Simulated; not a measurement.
P$_{2}$W: several calculations on one system

## 1. Relaxation

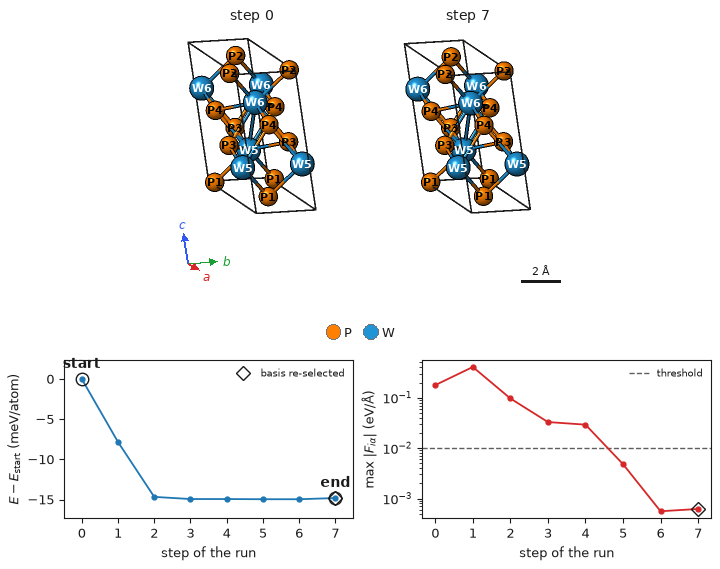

First and last geometry of a relaxation of a crystal of P$_{2}$W (built on the P2W-type type), with the history of the run. Style: ball-and-stick. Shown: the conventional cell (2 times the calculation's cell), slightly off an axis. Lengths and directions refer to the drawn axes.

All numbers below come from an electronic-structure code, DFT PBEsol, scalar-relativistic, plane waves, PAW. Set-up: plane-wave cutoff 420 eV; k-point mesh 8 × 8 × 4; occupations gaussian; smearing width 0.05 eV; no spin polarisation; cell and atoms relaxed; force threshold 0.01 eV/Å; at most 60 steps.

> Did the run converge, and what did it change?

It converged. The largest moves relative to the cell, 0.021 Å, are those of P3 and P4. P4 goes along [−1 0 −1]. Largest moves by element: P 0.021 Å, W 0.004 Å. The volume changes by −3.8 %, with a 8.576 → 8.458 Å (−1.4 %), b 3.196 → 3.148 Å (−1.5 %), c 7.533 → 7.450 Å (−1.1 %), β 119.4° → 119.2°. Some distances before and after: W5–W5 3.196 → 3.148 Å, P3–W6 2.663 → 2.619 Å, P3–W5 2.557 → 2.519 Å, W5–W6 2.960 → 2.925 Å. The space group stays C2/m (No. 12). After 6 accepted moves (7 points after the start) the energy has fallen by 14.8 meV per atom. Largest force component: 0.18 eV/Å at the start, 0.00062 eV/Å at the end. The pressure goes from −7.67 to −0.01 GPa. At 1 point the geometry stayed and the basis and grid were re-selected for the new cell (energy shift of 0.1 meV per atom at most each time).

## 2. Dynamics

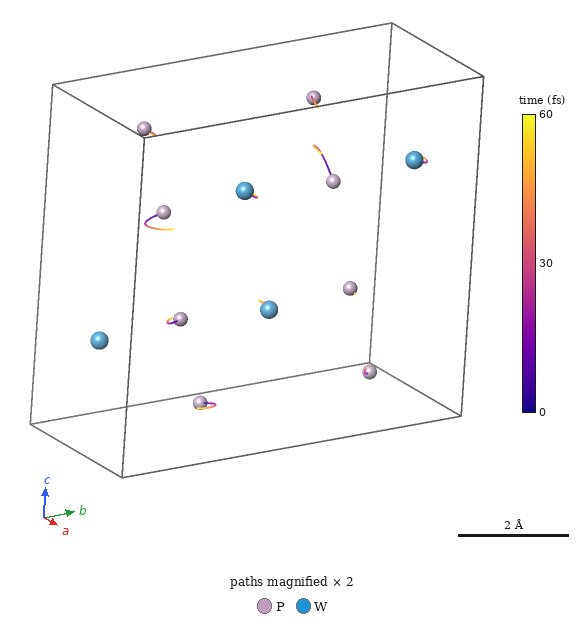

First-principles dynamics of a 12-atom cell of P2W (built on the P2W-type type), 60 fs long. Lines trace each atom's path, coloured by time; spheres stand at the starting positions. The excursions are magnified 2 times. Seen slightly off an axis in the reduced simulation cell.

All numbers below come from DFT PBEsol, scalar-relativistic, plane waves, PAW. Settings: plane-wave cutoff 420 eV; k-point mesh 3 × 5 × 2; Gaussian smearing 0.05 eV; constant energy (NVE); velocities drawn for 1600 K; time step 2 fs.

How do the atoms move?

Answer. Root-mean-square distances from the starting positions over the second half, with the common drift of all atoms taken out: P 0.19 Å, W 0.13 Å. The run lasts only 60 fs, too short to tell vibration from diffusion.

Limits of the set-up: the k-point mesh is coarse for a cell with partly filled bands.

## 3. Dynamics

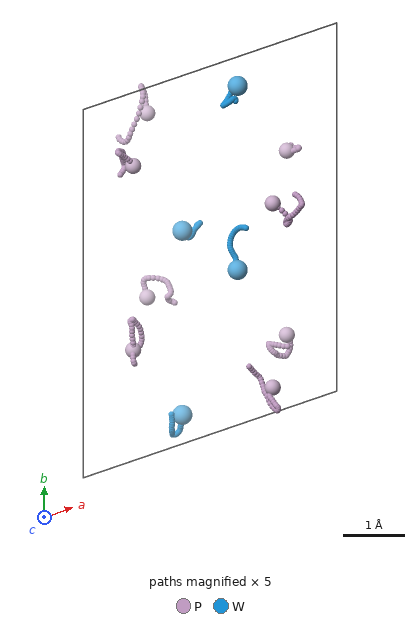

A Born-Oppenheimer molecular dynamics run of a 12-atom cell of P₂W (built on the P2W-type type), 90 fs long. Dots mark each atom's position at evenly spaced times, in the colour of its element; spheres stand at the starting positions. The excursions are magnified 5 times. Seen along the c axis in the reduced simulation cell.

Level of theory: DFT PBEsol, scalar-relativistic, plane waves, PAW. Set-up: plane-wave cutoff 420 eV; k-point mesh 3 × 5 × 2; Gaussian smearing 0.05 eV; Langevin thermostat (NVT); set temperature 300 K; time step 3 fs.

The input:
```yaml
crystal:
  lattice:
    - [8.4576647133, -3.1475966984, 0.0029660317]
    - [4.2288323566, 1.5737983492, 0.0014830159]
    - [-3.6408338081, 0.0, 6.4995970625]
  atoms:
    - { symbol: P, position: [0.0692937518, 0.1385875037, 0.0247780271] }
    - { symbol: P, position: [0.4307062482, 0.8614124963, 0.9752219729] }
    - { symbol: P, position: [0.3006760241, 0.6013520483, 0.3996045434] }
    - { symbol: P, position: [0.1993239759, 0.3986479517, 0.6003954566] }
    - { symbol: W, position: [0.4211572649, 0.8423145298, 0.2936833724] }
    - { symbol: W, position: [0.0788427351, 0.1576854702, 0.7063166276] }
    - { symbol: P, position: [0.5692937518, 0.1385875037, 0.0247780271] }
    - { symbol: P, position: [0.9307062482, 0.8614124963, 0.9752219729] }
    - { symbol: P, position: [0.8006760241, 0.6013520483, 0.3996045434] }
    - { symbol: P, position: [0.6993239759, 0.3986479517, 0.6003954566] }
    - { symbol: W, position: [0.9211572649, 0.8423145298, 0.2936833724] }
    - { symbol: W, position: [0.5788427351, 0.1576854702, 0.7063166276] }
basis:
  ecutwfc: 420
  ecutrho_ratio: 4
kpoints:
  mp_grid: { grid: [3, 5, 2] }
hamiltonian:
  xc: pbesol
scf:
  occupations: { method: gaussian, width: 0.05 }
output:
  forces: true
  stress: true
  eigenvalues: true
md:
  timestep: 3.0
  n_steps: 30
  ensemble: nvt_langevin
  temperature: 300
  initial_velocities: maxwell_boltzmann
  seed: 808789
```

Run as
```bash
dft run input.yaml --threads 8 --pin off --max-ram 12288MiB --backend cpu --events-out ev --progress --plain --runs-dir out
```

What do the traces tell about the motion?

In the second half of the run the atoms are, in the root-mean-square, this far from where they began (common drift taken out): W 0.08 Å, P 0.08 Å. The run lasts only 90 fs, too short to tell vibration from diffusion. The mean temperature in the second half is 228 K (standard deviation 45 K). The potential energy is still drifting at the end, so the run hasn't reached equilibrium. The potential energy in the second half lies on average 27.3 meV per atom above the first frame. The mean pressure there is 1.4 GPa.

Limits of the set-up: the k-point mesh is coarse for a cell with partly filled bands.

The run took about 17 core-minutes on a shared host.
